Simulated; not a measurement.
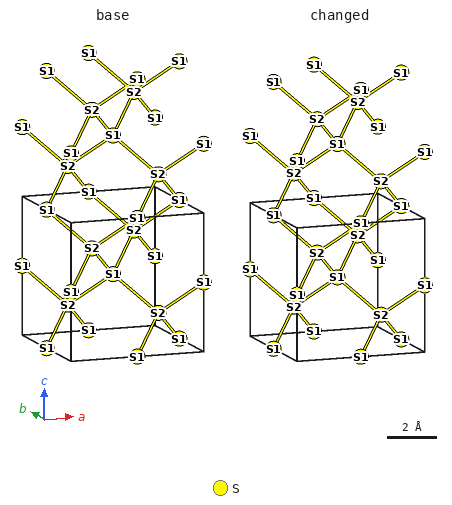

Left: a symmetric starting cell of S (made from another compound by putting S in place of Se). Right: the same structure after one change, at the same scale. A ball-and-stick model of the conventional cell (4 times the calculation's cell), repeated 1 × 1 × 2 with one cell outlined, seen slightly off an axis. Lengths and directions refer to the drawn axes.

Computed with DFT PBE, scalar-relativistic, plane waves, PAW. Set-up: plane-wave cutoff 420 eV; k-point mesh 14 × 14 × 14; occupations gaussian; smearing width 0.1 eV; no spin polarisation.

> What was changed?

All lengths are scaled by −3.8 % (volume −10.9 %), the atoms keeping their fractional coordinates. No relaxation follows. The starting cell wasn't computed here and needn't be at equilibrium, so the pressure needn't be due to the change alone.

> And its effect?

Near-neighbour distances before and after: S–S 2.504 → 2.410 Å. The space group stays Fd-3m (No. 227). The pressure is 6.4 GPa (not all of it need come from the change, since the unchanged cell can be under pressure at this level too). All forces vanish by symmetry.

Timing: the PBE single point behind this (2 atoms in its input) took 5.2 s (wall time) on one thread (processor not recorded). Launch command: `dft run input.yaml --threads 1 --pin off --max-ram 1331MiB --backend cpu --events-out ev --progress --plain --runs-dir out`. The program was a development build.
